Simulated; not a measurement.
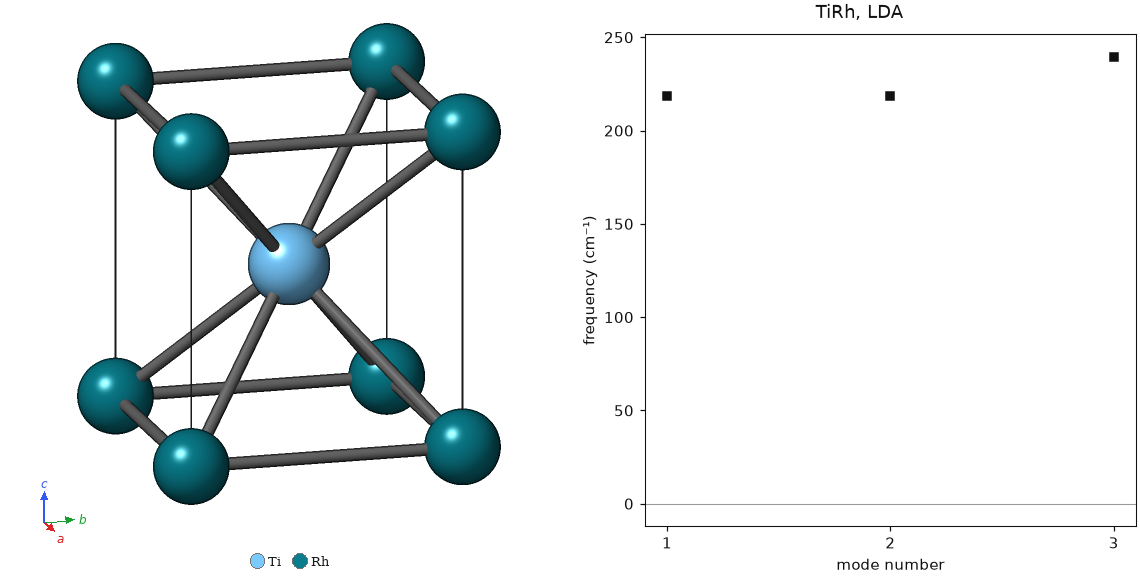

Plotted: zone-centre optical phonon frequencies (the three acoustic modes are left out) for TiRh, space group P4/mmm (No. 123). The conventional cell is drawn beside the plot.

The given structure:
```
Ti Rh
1.0
     2.84083    0.00000    0.00000
     0.00000    2.84083    0.00000
     0.00000    0.00000    3.28958
Ti Rh
1 1
Direct
  0.50000 0.50000 0.50000
  0.00000 0.00000 0.00000
```

Calculation: harmonic phonon frequencies at the zone centre with atoms at rest in the given cell, without the long-range term of polar modes, the three translations left out, imaginary frequencies are negative; plane waves with PAW datasets, Γ-centred k mesh. Level: LDA, no spin polarisation.

- wave cutoff: 420 eV
- k mesh: 14×14×12
- occupations: Fermi–Dirac
- smearing width: 0.15 eV
- pressure: 15 GPa
- phonon method: linear response

This calculation gives: highest mode 239.6 cm⁻¹ and lowest optical mode 218.4 cm⁻¹.

Now the cell is expanded by 4.0 % in volume, to 13.80 Å³/atom, with its shape relaxed. Predict the effect.

The highest mode falls from 239.6 to 215.6 cm⁻¹ (−10 %) and the lowest optical mode falls from 218.4 to 198.3 cm⁻¹ (−9.2 %). The shift of the highest mode amounts to a Grüneisen parameter of 2.70.

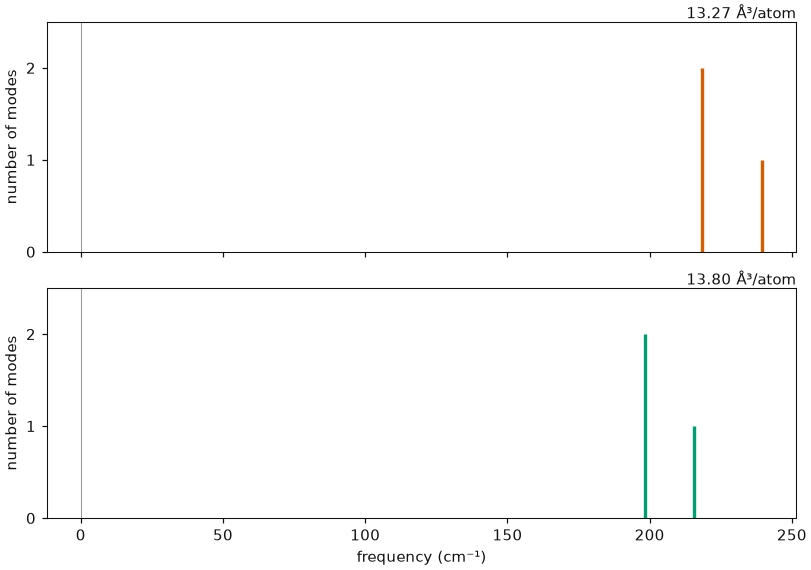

The two results together.

For both, limits of the calculation: metal sensitive to the k mesh.

Time and hardware: two timed runs behind this (LDA phonon) took 1.7 min of wall time each, on one thread of Arm Neoverse V1. Launch command: `dft run input.yaml --threads 1 --pin off --max-ram 3072MiB --backend cpu --events-out ev --progress --plain --runs-dir out`. The hosts were shared, so the times are rough. The program was a development build.
